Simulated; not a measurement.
Consider SiO2.

Input file:

```
crystal:
  lattice:
    - [-2.37405, 2.37405, 3.70656]
    - [2.37405, -2.37405, 3.70656]
    - [2.37405, 2.37405, -3.70656]
  atoms:
    - { symbol: Si, position: [0.0, 0.0, 0.0] }
    - { symbol: Si, position: [0.75, 0.25, 0.5] }
    - { symbol: O, position: [0.99838, 0.625, 0.87338] }
    - { symbol: O, position: [0.375, 0.24838, 0.37338] }
    - { symbol: O, position: [0.75162, 0.125, 0.12662] }
    - { symbol: O, position: [0.875, 0.00162, 0.62662] }
kpoints:
  mp_grid: { grid: [7, 7, 7] }
scf:
  occupations: { method: fermi_dirac, width: 0.03 }
hamiltonian:
  xc: pbesol
  pseudopotentials: { kind: paw }
output:
  forces: true
  stress: true
  eigenvalues: true
  efg: { contact_densities: true }
  write_density: true
  write_potential: true
  elf: true
  volumetric_format: npy
```

Launched as:

```sh
dft run input.yaml --threads 2 --pin off --max-ram 8192MiB --backend cpu --events-out ev --progress --plain --runs-dir out
```

Below, planes, directions and counts refer to the conventional cell (a = 4.75 Å, b = 4.75 Å, c = 7.41 Å, α = 90.00°, β = 90.00°, γ = 90.00°).

Space group I-42d; changed on purpose from its base cell (zz strain of -1 %, PAW files); computed pressure about 3 GPa in this cell.

Computed with an electronic-structure code, DFT, PBEsol, PAW with the program's default frozen-core files, scalar-relativistic.

### What can the converged valence pseudo-density and electron localisation function tell about the bonding?

Si–O (1.62 Å): the density is about 1.3 e/Å³ at the midpoint; the ELF peaks at about 0.85 between the atoms; a short, strongly polar bond.

### Does the calculation make it a metal, or give it a gap?

It is gapped, with a Kohn–Sham gap of 6.1 eV on the k-point mesh (the band edges may lie off the mesh, which would make the gap smaller).

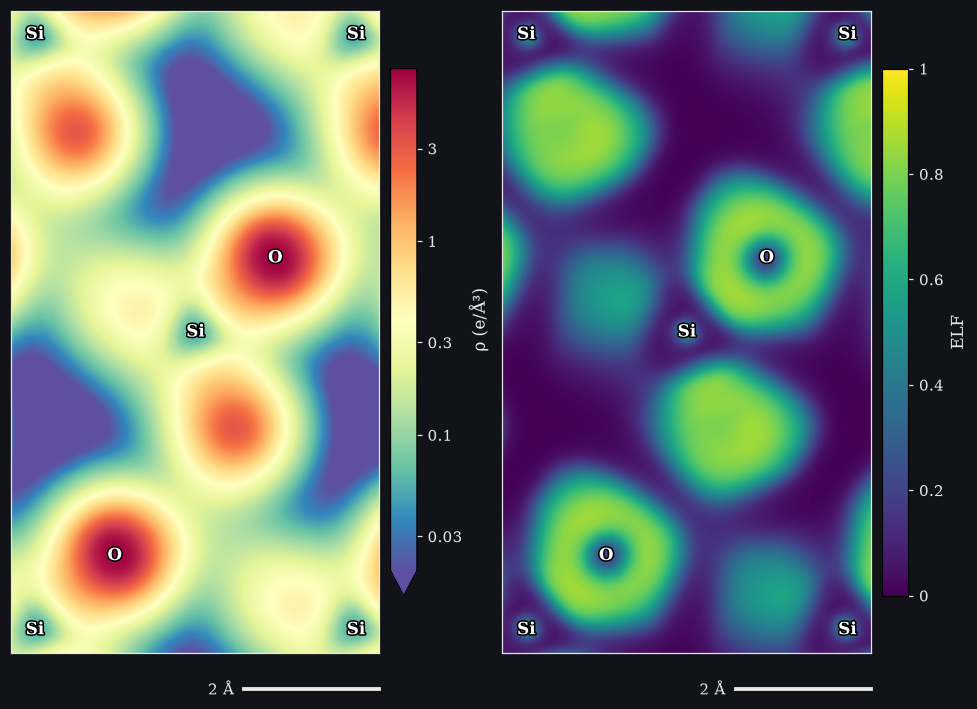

Computed valence pseudo-density and electron localisation function on the (101̄) plane of the conventional cell, in this order. Atoms just off the plane (O, 0.5 Å away) can leave unmarked features too.

Core electrons are frozen (PAW), and the valence fields are smoothed inside the atomic spheres.

Time and hardware: the run behind this (6 atoms in its input) took 3.7 s of wall time on 2 threads of Intel Xeon Platinum 8488C (Sapphire Rapids), with a peak memory of 0.43 GiB. The host was shared with other jobs. The program was a development build.
